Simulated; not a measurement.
**Run report: Mo, geometry relaxation (part 2 of 3)**

The same run, continued: Mo (slab, 20 atoms in the cell); DFT PBE+D3(BJ), scalar-relativistic, plane waves, PAW, no spin polarisation; cutoff 420 eV, 5×5×1 k-mesh, Gaussian smearing of 0.1 eV. The structure derives from an entry of the Crystallography Open Database. The input holds or restrains some coordinates. It belongs to a series of runs on one base structure; here: clean slab, lower half held.

Geometry of the input (Å; fractional positions):
```
6.2604  0.0000  0.0000
0.0000  6.2604  0.0000
0.0000  0.0000  23.2604
Mo 0.2500  0.7500  0.3654
Mo 0.2500  0.2500  0.3654
Mo 0.7500  0.7500  0.3654
Mo 0.7500  0.2500  0.3654
Mo 0.5000  0.5000  0.4327
Mo 0.5000  0.0000  0.4327
Mo 0.0000  0.5000  0.4327
Mo 0.0000  0.0000  0.4327
Mo 0.7500  0.2500  0.5000
Mo 0.7500  0.7500  0.5000
Mo 0.2500  0.2500  0.5000
Mo 0.2500  0.7500  0.5000
Mo 0.0000  0.0000  0.5673
Mo 0.0000  0.5000  0.5673
Mo 0.5000  0.0000  0.5673
Mo 0.5000  0.5000  0.5673
Mo 0.2500  0.7500  0.6346
Mo 0.2500  0.2500  0.6346
Mo 0.7500  0.7500  0.6346
Mo 0.7500  0.2500  0.6346
```

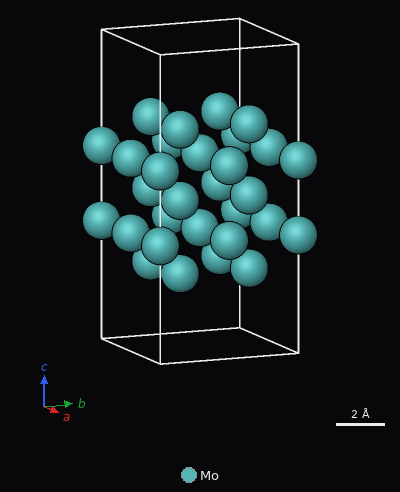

The geometry at step 4 of the log (spheres-only view of the cell of the calculation, with the vacuum cut short, seen slightly off an axis).

### Log, continued
```
SCF iter   1: F=—  HF=-99113.954567 eV  |F-HF|=—  |Δ(HF+E_count)|=         —  Δρ=6.44e-3  dr2=5.01e0  ethr=1.86e-3  p=0.016 e·Å  D=3.25e-3 V/Å  ΔV_dip=-0.08 eV  dr2_dipole=1.99e0  V_vac-E_F(+/−)=3.91/3.99 eV  ⟨swp⟩=1.2  Hψ=2967  notcnv=0  defer=98
efield: sawtooth ramp at fractional position 0.9800 (handed on by an earlier solve), width 0.0400; the density the first Hamiltonian is built on has a dipole p = 0.016 e·Å; the dipole correction subtracts the counter field D = 3.25e-3 V/Å, which shifts the + side's vacuum level by -0.08 eV against the − side's; the planar-averaged density in the ramp window peaks in size at 2.6e-6 e/Å³
preconditioner: auto → LDOS  [metal: Δε(μ)=0.011 eV  Ē_g=3.666 eV  σ=0.100 eV  W_gap=0.06  n_scr=156 (ndim 8)  ℏωp=13.5 eV  f_vac=0.577  D(μ)=38.29/eV (n_scr^D=304)  β→1.0]
SCF iter   2: F=—  HF=-99113.900675 eV  |F-HF|=—  |Δ(HF+E_count)|=   5.39e-2  Δρ=3.06e-3  dr2=4.08e-1  ethr=1.79e-3  p=0.035 e·Å  D=6.98e-3 V/Å  ΔV_dip=-0.16 eV  dr2_dipole=1.06e-1  V_vac-E_F(+/−)=3.89/4.05 eV  ⟨swp⟩=1.3  Hψ=925  notcnv=0  defer=98
SCF iter   3: F=—  HF=-99113.890673 eV  |F-HF|=—  |Δ(HF+E_count)|=   1.00e-2  Δρ=2.39e-3  dr2=1.12e-1  ethr=1.46e-4  p=0.033 e·Å  D=6.49e-3 V/Å  ΔV_dip=-0.15 eV  dr2_dipole=4.56e-3  V_vac-E_F(+/−)=3.89/4.04 eV  ⟨swp⟩=3.3  Hψ=1760  notcnv=0  defer=98
SCF iter   4: F=—  HF=-99113.876446 eV  |F-HF|=—  |Δ(HF+E_count)|=   1.42e-2  Δρ=3.67e-4  dr2=3.78e-3  ethr=4.00e-5  p=0.035 e·Å  D=6.96e-3 V/Å  ΔV_dip=-0.16 eV  dr2_dipole=1.35e-4  V_vac-E_F(+/−)=3.89/4.05 eV  ⟨swp⟩=2.5  Hψ=1498  notcnv=0  defer=98
SCF iter   5: F=—  HF=-99113.875801 eV  |F-HF|=—  |Δ(HF+E_count)|=   6.44e-4  Δρ=1.05e-4  dr2=3.66e-4  ethr=1.35e-6  p=0.034 e·Å  D=6.71e-3 V/Å  ΔV_dip=-0.16 eV  dr2_dipole=2.43e-5  V_vac-E_F(+/−)=3.89/4.05 eV  ⟨swp⟩=2.3  Hψ=1456  notcnv=0  defer=97
SCF iter   6: F=-99113.875774 eV  HF=-99113.875808 eV  |F-HF|=3.40e-5  |Δ(HF+E_count)|=   6.38e-6  Δρ=3.56e-5  dr2=4.17e-5  ethr=2.25e-8  p=0.033 e·Å  D=6.62e-3 V/Å  ΔV_dip=-0.15 eV  dr2_dipole=7.44e-7  V_vac-E_F(+/−)=3.89/4.05 eV  ⟨swp⟩=22.5  Hψ=11164  notcnv=0
SCF 3 converged in 6 iterations: F = -99113.875774 eV  dr2 = 4.17e-5
relax step   3: F+E_penalty+E_count = -99113.87577370 eV  Δ(F+E_penalty+E_count) = -2.080e-1 eV  max|allowed force component| = 1.886e-1 eV/Å  Δτ_max = 0.0600 Å  (6 SCF iters, dr2 threshold 6.29e-5 eV, accepted)
iter 1 solved again at ethr=3.66e-4 eV; its pass at ethr=3.10e-3 eV (dr2=1.02e0 eV) is discarded
SCF iter   1: F=—  HF=-99113.903545 eV  |F-HF|=—  |Δ(HF+E_count)|=         —  Δρ=3.57e-3  dr2=1.05e0  ethr=3.66e-4  p=0.033 e·Å  D=6.62e-3 V/Å  ΔV_dip=-0.15 eV  dr2_dipole=3.63e-1  V_vac-E_F(+/−)=3.90/4.05 eV  ⟨swp⟩=1.0  Hψ=2442  notcnv=0  defer=96
efield: sawtooth ramp at fractional position 0.9800 (handed on by an earlier solve), width 0.0400; the density the first Hamiltonian is built on has a dipole p = 0.033 e·Å; the dipole correction subtracts the counter field D = 6.62e-3 V/Å, which shifts the + side's vacuum level by -0.15 eV against the − side's; the planar-averaged density in the ramp window peaks in size at 1.3e-6 e/Å³
preconditioner: auto → LDOS  [metal: Δε(μ)=0.015 eV  Ē_g=3.646 eV  σ=0.100 eV  W_gap=0.09  n_scr=156 (ndim 8)  ℏωp=13.5 eV  f_vac=0.576  D(μ)=36.62/eV (n_scr^D=302)  β→1.0]
SCF iter   2: F=—  HF=-99113.883877 eV  |F-HF|=—  |Δ(HF+E_count)|=   1.97e-2  Δρ=1.26e-3  dr2=8.67e-2  ethr=3.66e-4  p=0.029 e·Å  D=5.69e-3 V/Å  ΔV_dip=-0.13 eV  dr2_dipole=2.19e-2  V_vac-E_F(+/−)=3.91/4.04 eV  ⟨swp⟩=1.3  Hψ=914  notcnv=0  defer=96
SCF iter   3: F=—  HF=-99113.882895 eV  |F-HF|=—  |Δ(HF+E_count)|=   9.83e-4  Δρ=1.10e-3  dr2=2.66e-2  ethr=3.10e-5  p=0.030 e·Å  D=6.03e-3 V/Å  ΔV_dip=-0.14 eV  dr2_dipole=1.08e-3  V_vac-E_F(+/−)=3.90/4.04 eV  ⟨swp⟩=2.0  Hψ=1244  notcnv=0  defer=96
SCF iter   4: F=—  HF=-99113.880836 eV  |F-HF|=—  |Δ(HF+E_count)|=   2.06e-3  Δρ=2.98e-4  dr2=1.81e-3  ethr=9.51e-6  p=0.031 e·Å  D=6.12e-3 V/Å  ΔV_dip=-0.14 eV  dr2_dipole=5.35e-5  V_vac-E_F(+/−)=3.90/4.04 eV  ⟨swp⟩=3.0  Hψ=1347  notcnv=0  defer=96
SCF iter   5: F=—  HF=-99113.880176 eV  |F-HF|=—  |Δ(HF+E_count)|=   6.60e-4  Δρ=6.81e-5  dr2=1.62e-4  ethr=6.46e-7  p=0.032 e·Å  D=6.27e-3 V/Å  ΔV_dip=-0.15 eV  dr2_dipole=1.14e-6  V_vac-E_F(+/−)=3.90/4.04 eV  ⟨swp⟩=3.0  Hψ=1573  notcnv=0  defer=96
SCF iter   6: F=—  HF=-99113.880175 eV  |F-HF|=—  |Δ(HF+E_count)|=   1.12e-6  Δρ=3.00e-5  dr2=3.21e-5  ethr=5.78e-8  p=0.032 e·Å  D=6.39e-3 V/Å  ΔV_dip=-0.15 eV  dr2_dipole=1.00e-6  V_vac-E_F(+/−)=3.89/4.04 eV  ⟨swp⟩=2.0  Hψ=1302  notcnv=0  defer=96
SCF iter   7: F=—  HF=-99113.880175 eV  |F-HF|=—  |Δ(HF+E_count)|=   3.77e-7  Δρ=1.05e-5  dr2=4.74e-6  ethr=1.15e-8  p=0.033 e·Å  D=6.50e-3 V/Å  ΔV_dip=-0.15 eV  dr2_dipole=3.39e-7  V_vac-E_F(+/−)=3.89/4.04 eV  ⟨swp⟩=2.0  Hψ=1494  notcnv=0  defer=96
SCF iter   8: F=-99113.880175 eV  HF=-99113.880175 eV  |F-HF|=1.36e-7  |Δ(HF+E_count)|=   2.40e-7  Δρ=2.31e-6  dr2=1.34e-7  ethr=7.94e-10  p=0.033 e·Å  D=6.56e-3 V/Å  ΔV_dip=-0.15 eV  dr2_dipole=2.39e-9  V_vac-E_F(+/−)=3.89/4.04 eV  ⟨swp⟩=20.5  Hψ=9360  notcnv=0
SCF 4 converged in 8 iterations: F = -99113.880175 eV  dr2 = 1.34e-7
relax step   4: F+E_penalty+E_count = -99113.88017497 eV  Δ(F+E_penalty+E_count) = -4.401e-3 eV  max|allowed force component| = 4.522e-2 eV/Å  Δτ_max = 0.0305 Å  (8 SCF iters, dr2 threshold 2.22e-6 eV, accepted)
SCF iter   1: F=—  HF=-99113.885457 eV  |F-HF|=—  |Δ(HF+E_count)|=         —  Δρ=1.40e-3  dr2=1.40e-1  ethr=6.89e-4  p=0.033 e·Å  D=6.56e-3 V/Å  ΔV_dip=-0.15 eV  dr2_dipole=4.53e-2  V_vac-E_F(+/−)=3.89/4.04 eV  ⟨swp⟩=2.0  Hψ=1252  notcnv=0  defer=45
efield: sawtooth ramp at fractional position 0.9800 (handed on by an earlier solve), width 0.0400; the density the first Hamiltonian is built on has a dipole p = 0.033 e·Å; the dipole correction subtracts the counter field D = 6.56e-3 V/Å, which shifts the + side's vacuum level by -0.15 eV against the − side's; the planar-averaged density in the ramp window peaks in size at 1.9e-6 e/Å³
preconditioner: auto → LDOS  [metal: Δε(μ)=0.026 eV  Ē_g=3.658 eV  σ=0.100 eV  W_gap=0.15  n_scr=156 (ndim 8)  ℏωp=13.5 eV  f_vac=0.576  D(μ)=38.26/eV (n_scr^D=304)  β→1.0]
SCF iter   2: F=—  HF=-99113.883202 eV  |F-HF|=—  |Δ(HF+E_count)|=   2.25e-3  Δρ=5.39e-4  dr2=1.49e-2  ethr=5.00e-5  p=0.035 e·Å  D=6.92e-3 V/Å  ΔV_dip=-0.16 eV  dr2_dipole=3.65e-3  V_vac-E_F(+/−)=3.89/4.05 eV  ⟨swp⟩=1.0  Hψ=1164  notcnv=0  defer=47
SCF iter   3: F=—  HF=-99113.883082 eV  |F-HF|=—  |Δ(HF+E_count)|=   1.20e-4  Δρ=4.87e-4  dr2=5.87e-3  ethr=5.32e-6  p=0.034 e·Å  D=6.80e-3 V/Å  ΔV_dip=-0.16 eV  dr2_dipole=3.58e-4  V_vac-E_F(+/−)=3.89/4.05 eV  ⟨swp⟩=2.0  Hψ=1255  notcnv=0  defer=47
SCF iter   4: F=—  HF=-99113.882710 eV  |F-HF|=—  |Δ(HF+E_count)|=   3.72e-4  Δρ=1.42e-4  dr2=4.21e-4  ethr=2.10e-6  p=0.034 e·Å  D=6.78e-3 V/Å  ΔV_dip=-0.16 eV  dr2_dipole=1.08e-8  V_vac-E_F(+/−)=3.89/4.05 eV  ⟨swp⟩=2.5  Hψ=1271  notcnv=0  defer=47
SCF iter   5: F=—  HF=-99113.882663 eV  |F-HF|=—  |Δ(HF+E_count)|=   4.72e-5  Δρ=3.62e-5  dr2=4.14e-5  ethr=1.50e-7  p=0.034 e·Å  D=6.72e-3 V/Å  ΔV_dip=-0.16 eV  dr2_dipole=8.53e-10  V_vac-E_F(+/−)=3.89/4.05 eV  ⟨swp⟩=3.0  Hψ=1505  notcnv=0  defer=47
SCF iter   6: F=—  HF=-99113.882168 eV  |F-HF|=—  |Δ(HF+E_count)|=   4.95e-4  Δρ=1.45e-5  dr2=6.56e-6  ethr=1.48e-8  p=0.034 e·Å  D=6.66e-3 V/Å  ΔV_dip=-0.16 eV  dr2_dipole=2.48e-7  V_vac-E_F(+/−)=3.89/4.05 eV  ⟨swp⟩=2.2  Hψ=1553  notcnv=0  defer=47
SCF iter   7: F=—  HF=-99113.882168 eV  |F-HF|=—  |Δ(HF+E_count)|=   2.58e-7  Δρ=4.91e-6  dr2=1.04e-6  ethr=2.34e-9  p=0.033 e·Å  D=6.61e-3 V/Å  ΔV_dip=-0.15 eV  dr2_dipole=5.26e-8  V_vac-E_F(+/−)=3.89/4.05 eV  ⟨swp⟩=2.2  Hψ=1149  notcnv=0  defer=47
SCF iter   8: F=-99113.882168 eV  HF=-99113.882168 eV  |F-HF|=3.06e-10  |Δ(HF+E_count)|=   3.41e-8  Δρ=1.48e-6  dr2=5.56e-8  ethr=3.57e-11  p=0.033 e·Å  D=6.58e-3 V/Å  ΔV_dip=-0.15 eV  dr2_dipole=1.07e-11  V_vac-E_F(+/−)=3.89/4.05 eV  ⟨swp⟩=16.7  Hψ=9226  notcnv=0
SCF 5 converged in 8 iterations: F = -99113.882168 eV  dr2 = 5.56e-8
relax step   5: F+E_penalty+E_count = -99113.88216820 eV  Δ(F+E_penalty+E_count) = -1.993e-3 eV  max|allowed force component| = 2.873e-3 eV/Å  Δτ_max = 0.0130 Å  (8 SCF iters, accepted)
WARN: The output density's exchange-correlation potential varies sharply where the density is thin. Do not read a vacuum level from v_tot or v_xc, or from such a field of the output density. On a cell that repeats whose density bears no net charge and no dipole along the vacuum's axis use v_es (v_loc + v_h of the components); under efield.dipole_correction with no amplitude use v_es + v_field, which holds any external_charges[].barrier, or the levels of the report's work_function block, which leave it out; under a non-zero efield.amplitude the vacuum is tilted and has no level; on a cell that repeats and bears such a dipole with no correction it is tilted too, and efield.dipole_correction with no amplitude gives each side of its ramp a level where efield: is served; in a cell that repeats whose density bears a net charge (total_charge, or a fill off its count) it is curved and has none; of a slab under crystal.periodic whose density bears no net charge use v_es, which has a level on each side, short of where the two are joined; of another it falls or rises all the way out and has none; of a slab beside external_charges read slab_vacuum_level instead, which it has where they leave it neutral. The grid or the basis barely resolves most such structure, and the values can differ between equally converged runs; as a rule a tighter scf.convergence.dr2_threshold does not remove it. Where the density itself ripples (under the LDA too) a higher basis.ecutwfc lessens it. The files hold the spikes' plane waves up to the density's cutoff. Files: v_tot_of_output_density and the like, and their columns of v_z.tsv (output.write_potential); v_xc_of_output_density and the like, and their columns of v_comp_z.tsv (output.write_potential_components). Measured: with its Gaussian average of σ = 0.25 Å subtracted twice, the exchange-correlation potential is over 0.1 eV at 2042 of the grid points where the equally averaged density (valence and model cores) is under 1e-3 e/Å³, and 0.585 eV at the most among them, at an averaged density of 2.7e-8 e/Å³. The input density's (outcome.potential() and, of a run that writes arrays, v_tot and v_xc) is over 0.1 eV, so measured, at 13 points of its own thin density, 0.147 eV at the most. See output.write_potential in the manual, Limitations
SCF converged after 8 iterations
Free energy (F): -99113.882168 eV
Harris-Foulkes:  -99113.882168 eV  (|F-HF|=3.06e-10)
Internal energy: -99113.693252 eV  (E = F + TS)
E sigma→0 (E₀):  -99113.787710 eV
Entropy (-TS):   -0.188917 eV (-9.446 meV/atom)
Fermi energy:    4.682261 eV
Dipole field:    D = 0.006579 V/Å  (p = 0.033147 e·Å, saw-weighted, corrected)
Work function:   Φ+ = 3.8925 eV   Φ− = 4.0456 eV
Levels:          The Fermi level and band energies are counted from a zero that moves with the ramp; work functions are not
--- Per-component energies (eV) ---
  E_band       = -5619.397879
  E_kinetic    = 8808.221882
  E_local      = -331653.038905  (includes V_loc(G=0)·N_el)
  E_nonlocal   = 2875.549779
  E_hartree    = 160897.107051
  E_xc         = -3653.250183
  E_vxc        = -4557.535394  (∫ρ·V_xc dr)
  E_paw        = -64030.834596  (= ΣΔE_a)
  E_vpaw       = -2886.927865  (= ΣTr[D̂ρ^β])
  E_aug_tail   = 0.000879  (compensation charges beyond the density's cutoff)
  E_efield     = 0.000109  (sawtooth field / dipole correction)
  E_vefield    = 0.053875  (∫n·V_field dr)
  E_ewald      = 127652.707227
  E_disp       = -10.156494  (pairwise vdW)
  E_smearing   = -0.188917  (= −TS)
  E_closure    = -0.000000  (closes the sum)
  Σ components = -99113.882168   (vs F -99113.882168, Δ=0.00e0)
--- Forces (eV/Å), atoms counted from 1 ---
  atom   1  Mo     0.00000000    -0.00000000     0.94131091
  atom   2  Mo    -0.00000000    -0.00000000     0.94131091
  atom   3  Mo    -0.00000000     0.00000000     0.94131091
  atom   4  Mo    -0.00000000    -0.00000000     0.94131091
  atom   5  Mo    -0.00000000     0.00000000    -0.94155224
  atom   6  Mo    -0.00000000     0.00000000    -0.94155224
  atom   7  Mo    -0.00000000     0.00000000    -0.94155224
  atom   8  Mo    -0.00000000     0.00000000    -0.94155224
  atom   9  Mo    -0.00000000    -0.00000000     0.00250582
  atom  10  Mo     0.00000000    -0.00000000     0.00250582
  atom  11  Mo    -0.00000000     0.00000000     0.00250582
  atom  12  Mo    -0.00000000     0.00000000     0.00250582
  atom  13  Mo     0.00000000     0.00000000    -0.00287297
  atom  14  Mo     0.00000000    -0.00000000    -0.00287297
  atom  15  Mo    -0.00000000     0.00000000    -0.00287297
  atom  16  Mo    -0.00000000    -0.00000000    -0.00287297
  atom  17  Mo     0.00000000     0.00000000     0.00064261
  atom  18  Mo     0.00000000     0.00000000     0.00064261
  atom  19  Mo     0.00000000    -0.00000000     0.00064261
  atom  20  Mo     0.00000000     0.00000000     0.00064261
  max |Σ_I F_I| component: 1.37e-4 eV/Å
--- Band table (eV; the first three rows and the last of 6) ---
  k-point 0: bands = ["-56.5241", "-56.3915", "-56.3915", "-56.3683", "-56.2930", "-56.2131", "-56.2131", "-56.2066", "-56.1895", "-56.1636", "-56.1636", "-56.1394", "-56.0982", "-56.0982", "-56.0765", "-56.0305", "-55.9233", "-55.9233", "-55.9002", "-55.8410", "-31.1518", "-31.1518", "-31.1503", "-31.1503", "-31.0904", "-31.0904", "-30.8076", "-30.8076", "-30.7916", "-30.7916", "-30.7837", "-30.7104", "-30.7104", "-30.6441", "-30.6441", "-30.5677", "-30.5465", "-30.4278", "-30.4278", "-30.4177",
      "-30.4083", "-30.4083", "-30.3914", "-30.3914", "-30.3545", "-30.3545", "-30.3291", "-30.2435", "-30.2435", "-30.2319", "-30.2042", "-30.2042", "-30.1979", "-30.1663", "-30.1663", "-30.1525", "-30.1525", "-30.0842", "-30.0341", "-30.0075", "-30.0075", "-29.9221", "-29.9221", "-29.9065", "-29.9065", "-29.8658", "-29.8658", "-29.8316", "-29.8316", "-29.8075", "-29.8075", "-29.7940", "-29.7372", "-29.7372", "-29.6485", "-29.6485", "-29.6461", "-29.6461", "-29.5918", "-29.5918",
      "-1.8769", "-0.5366", "-0.3557", "-0.3557", "-0.2650", "-0.2380", "-0.2367", "-0.2367", "-0.0733", "0.0256", "0.5004", "0.5970", "0.5970", "1.0713", "1.1806", "1.1806", "1.2039", "1.3117", "1.3371", "1.3371", "1.6158", "1.6158", "1.6989", "1.6989", "1.7509", "1.7509", "1.7599", "1.8973", "1.8973", "2.3258", "2.3631", "2.3631", "2.4136", "2.4136", "2.4244", "2.7107", "2.7107", "2.8126", "2.8126", "3.1469",
      "3.1469", "3.3986", "3.3986", "3.5558", "3.6977", "3.6977", "3.8428", "3.8428", "3.8712", "3.8712", "4.0574", "4.0574", "4.3920", "4.5085", "4.5225", "4.5225", "4.5378", "4.5378", "4.6130", "4.6265", "4.6265", "4.6578", "5.1032", "5.1032", "5.4503", "5.4503", "5.8043", "5.8043", "5.8762", "5.8762", "5.9553", "5.9889", "6.0762", "6.0762", "6.1680", "6.2449", "6.2449", "6.2716", "6.4942", "6.4942",
      "6.5636", "6.5636", "6.7075", "6.7595", "6.7668", "6.7668", "6.8746", "7.0815"]
```

Cost: a run of the PBE+D3(BJ) relaxation behind this (20 atoms in its input) took 79 s on 4 threads of Intel Xeon 6975P-C (Granite Rapids), with a peak memory of 3.1 GiB. Command: `dft run input.yaml --threads 4 --pin off --max-ram 10240MiB --backend cpu --events-out ev --progress --plain --runs-dir out`. The host was shared with other jobs. The program was a development build.
